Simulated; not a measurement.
# SrTl: what the electrons do

Space group Pm-3m.

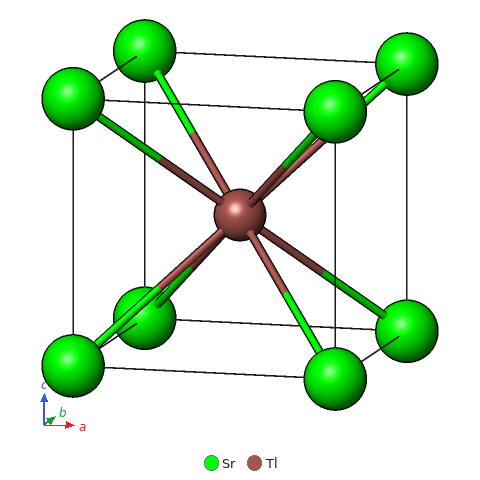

The conventional cell.

Input file:

```
crystal:
  lattice:
    - [4.032, 0.0, 0.0]
    - [0.0, 4.032, 0.0]
    - [0.0, 0.0, 4.032]
  atoms:
    - { symbol: Sr, position: [0.0, 0.0, 0.0] }
    - { symbol: Tl, position: [0.5, 0.5, 0.5] }
basis:
  ecutwfc: 420
  fft_grid_basis: typed
kpoints:
  mp_grid: { grid: [8, 8, 8] }
hamiltonian:
  xc: pbe
  pseudopotentials: { kind: paw }
scf:
  occupations: { method: gaussian, width: 0.05 }
output:
  forces: true
  stress: true
  eigenvalues: true
  bader: true
  write_density: true
  volumetric_format: npy
  elf: true
```

Command:

```sh
dft run input.yaml --threads 1 --pin off --max-ram 2560MiB --backend cpu --events-out ev --progress --plain --runs-dir out
```

The picture shows the conventional cell (a = 4.03 Å, b = 4.03 Å, c = 4.03 Å, α = 90.00°, β = 90.00°, γ = 90.00°).

Level of theory: DFT PBE, scalar-relativistic, plane waves, PAW.

Core electrons are frozen (PAW), so the maps are meaningful between the atoms, not at the nuclei.

### 1. Bonding charge

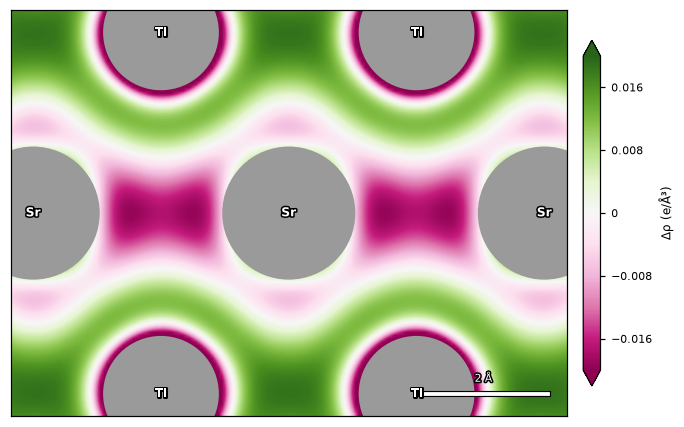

Bonding charge density, ρ(crystal) − Σ ρ(neutral atoms): a map on the (011̄) plane of the conventional cell, with grey discs over the atomic cores. Cores are masked to 1.0 Å (Sr) and 0.9 Å (Tl).

What does the deformation density say about the bonding?

Answer. Sr–Tl (3.49 Å): Δρ is +0.006 e/Å³ at the midpoint.
Over the whole cell, outside the masked cores, the largest gain, 0.019 e/Å³, lies 2.0 Å from a thallium nucleus, and the largest loss lies at the edge of the masked core of Tl.
The rearranged charge, half the integral of |Δρ|, is about 0.16 e an atom.

### 2. States by energy

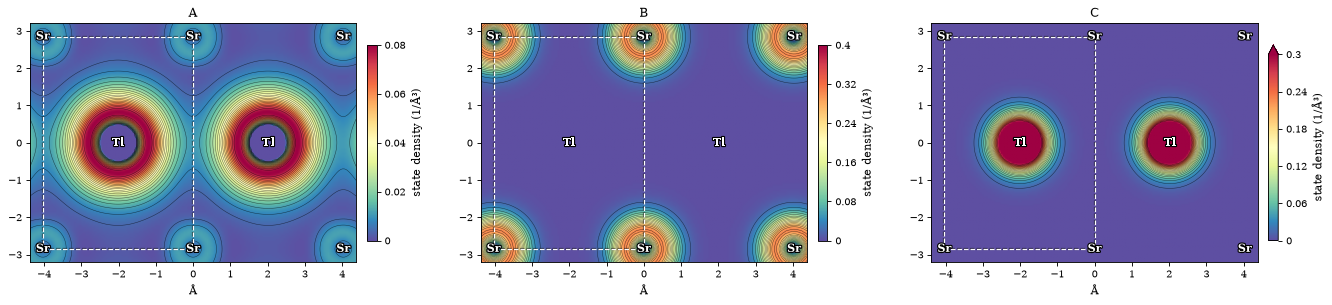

SrTl: densities of the states in three energy windows, on the (11̄0) plane of the conventional cell.

The windows, about the Fermi level, are −18.02 to −17.69 eV, −11.52 to −11.21 eV and −7.9 to −4.7 eV. Which panel shows which?

Answer. Panel A: −7.9 to −4.7 eV, a separate group of bands, mainly Tl 6s (80 %) and Sr 5s (10 %).
Panel B: −18.02 to −17.69 eV, a separate group of bands (semicore or deep states), mainly Sr 4p (over 95 %).
Panel C: −11.52 to −11.21 eV, a separate group of bands, mainly Tl 5d (over 95 %).
The characters are Löwdin shares on a minimal set of atomic orbitals.

### 3. Change of volume

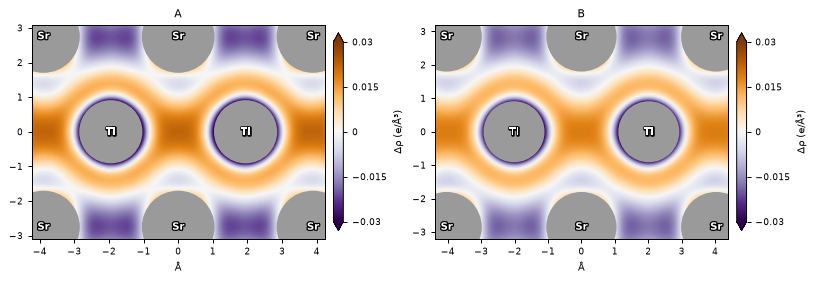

SrTl: deformation density on the (011) plane of the conventional cell at two volumes, with the same fractional coordinates and one colour scale. Grey discs cover the cores. Panel A has 90 % of the volume of panel B.

What changes between the database cell and the scaled one?

Answer. From B to A, Sr–Tl goes from 3.49 to 3.37 Å, and Δρ at its midpoint from +0.006 to +0.007 e/Å³.
- The pressure is 1.7 GPa in B and 6.1 GPa in A.
- The rearranged charge is 0.16 e an atom in B and 0.16 e in A.

### 4. Moving an atom

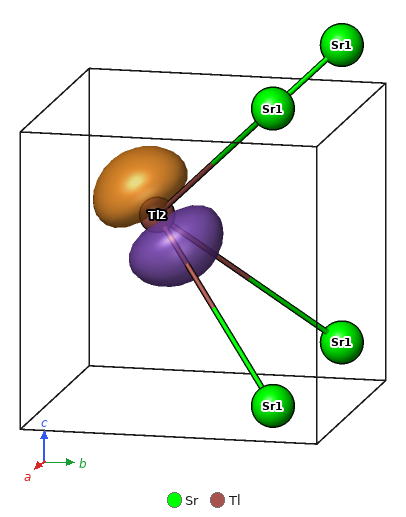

SrTl: one atom of the 2-atom cell (and its periodic copies) was moved a little. Density after less density before, orange at +0.15 and purple at −0.15 e/Å³, seen slightly off an axis; cell a = 4.03 Å, b = 4.03 Å, c = 4.03 Å, α = 90.00°, β = 90.00°, γ = 90.00°. The lobes lie largely inside the PAW sphere, where the density is a smoothed one.

Which atom moved, and which way?

Answer. Tl2 moved towards the orange lobe, up and to the left in the picture. In the run the shift was 0.05 Å roughly along [0 −1 1] in the axes of the cell drawn.

How much does the computed force on the atom change?

Answer. The force on it changes by 0.11 eV/Å along the move, against it: a stiffness of about 2.1 eV/Å² for this sublattice shift.

### 5. Putting it together

The two pressures give a mean stiffness −ΔP/Δln V of about 42 GPa over this range, with the atoms held at their fractional positions.

Run times: 15 s (base cell), 5.1 s (state densities), 15 s (scaled cell) and 57 s (moved atom), on 1 thread of Arm Neoverse N1, on a shared host.
